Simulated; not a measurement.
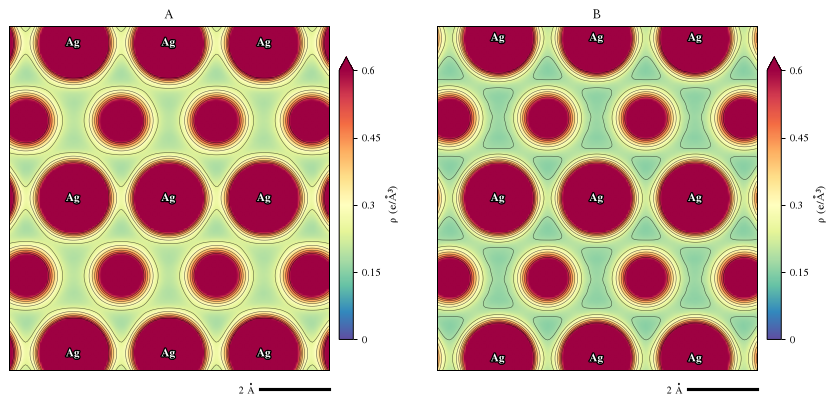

Ag. The valence charge density (pseudo) of two cells that differ in size, on the (100) plane of each (indices in the axes of the calculation cell), at one length scale and on one colour scale; one has 15.2 and the other 16.7 Å³ an atom.

The calculation used DFT PBEsol, scalar-relativistic, plane waves, PAW.

Core electrons are frozen (PAW), and the valence fields are smoothed inside the atomic spheres.

The larger cell:

```
Ag
1.0
     2.87095    0.00000    0.00000
    -1.43548    2.48632    0.00000
     0.00000    0.00000    9.33806
Ag
4
Direct
  0.33333 0.66667 0.25000
  0.66667 0.33333 0.75000
  0.00000 0.00000 0.00000
  0.00000 0.00000 0.50000
```

The smaller cell: a = 2.782 Å, b = 2.782 Å, c = 9.049 Å, α = 90.00°, β = 90.00°, γ = 120.00°.

Which is the denser cell? Describe the effect of the change.

Panel A is the smaller cell, by 9 % in volume. From the larger cell to the smaller, Ag–Ag goes from 2.87 to 2.78 Å, and the density at its midpoint from 0.22 to 0.26 e/Å³; the pressure goes from 0.0 to 15 GPa.

Wall time of the runs with 4 atoms in the input: PBEsol fixed-volume relaxation, 26 s on one thread of Arm Neoverse V2; PBEsol cell relaxation, 47 s on one thread of Intel Xeon 6975P-C (Granite Rapids). This isn't a like-for-like benchmark. The hosts were shared with other jobs. The program was a development build.
